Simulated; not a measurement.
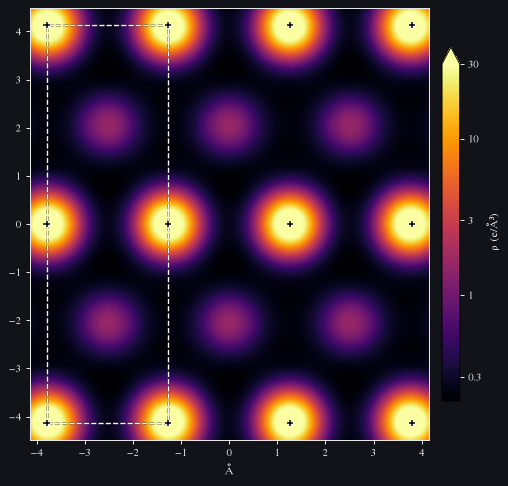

The valence charge density (pseudo) on a plane through atoms (crosses mark nuclei in the plane).

Level of theory: DFT r2SCAN, scalar-relativistic, plane waves, PAW.

Candidates:
A. SiO2, a = 4.92 Å, b = 4.92 Å, c = 5.42 Å, α = 90.00°, β = 90.00°, γ = 120.00°. Space group P1; not relaxed (largest force 0.7 eV/Å).
B. Cu, a = 2.53 Å, b = 2.53 Å, c = 8.26 Å, α = 90.00°, β = 90.00°, γ = 120.00°. Space group P6₃/mmc; a structure from a database of computed crystals, not necessarily the ambient phase; computed without spin polarisation.
C. HfO2, a = 5.06 Å, b = 5.06 Å, c = 5.06 Å, α = 90.00°, β = 90.00°, γ = 90.00°. Space group Fm-3m.

Which candidate gave the map?

Candidate B: Cu on the (100) plane of the conventional cell, which holds Cu. Cu–Cu (2.53 Å): ρ at the midpoint is about 0.27 e/Å³.

Time and hardware: 3 timed runs behind this (inputs of 3 to 9 atoms) took 10 to 37 s of wall time each, on 1 to 2 threads of various AMD EPYC, Arm Neoverse and Intel Xeon processors. The hosts were shared, so the times are rough. The program was a development build.
